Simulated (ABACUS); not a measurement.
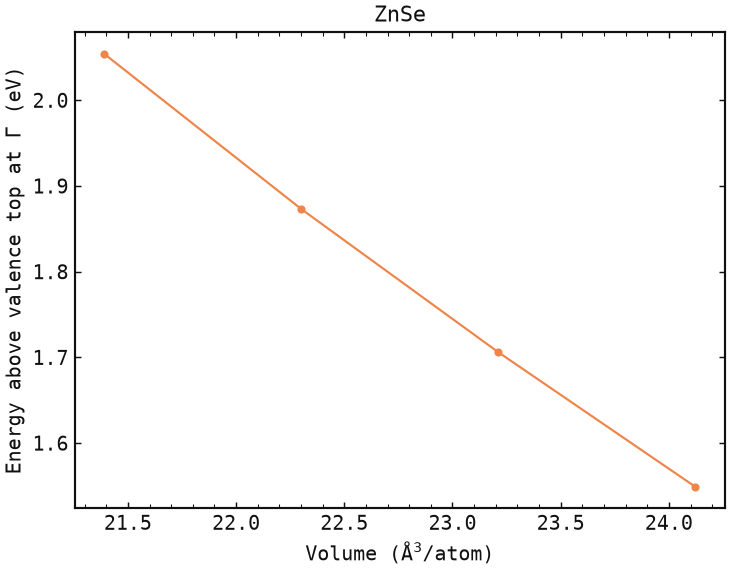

Lowest conduction level at Γ, counted from the valence-band top at Γ.

System: zincblende ZnSe, space group F-43m (No. 216), 2 atoms in the primitive cell. The cell is scaled uniformly. Method: r2SCAN, SG15 ONCV 1.2 PBE, no spin polarisation, no spin-orbit coupling, 5×5×5 k mesh, 1374 eV cutoff, Fermi-Dirac smearing of 0.05 eV (ABACUS 3.10.1).

Q: How does this level move from 21.39 Å³/atom to 24.12 Å³/atom?

A: Γ falls by 0.50 eV.

Q: What is the deformation potential dE/d ln V?

A: A straight line against ln V has a slope of −4.2 eV at Γ.

The values:
```
       volume  Γ (eV)
21.39 Å³/atom    2.05
22.30 Å³/atom    1.87
23.21 Å³/atom    1.71
24.12 Å³/atom    1.55
```

The potentials were made for another functional. Spin-orbit coupling is left out, which matters for Se. LDA, GGA and most meta-GGA functionals understate gaps.

Cost: 4 timed runs behind this (r2SCAN equation of state; inputs of 2 atoms) took 14 to 18 s of wall time each, on 4 MPI ranks of Intel Xeon Platinum 8488C (Sapphire Rapids). Launch command: `OMP_NUM_THREADS=1 mpirun -np 4 abacus > log`. The hosts were shared with other jobs, which can slow a run.
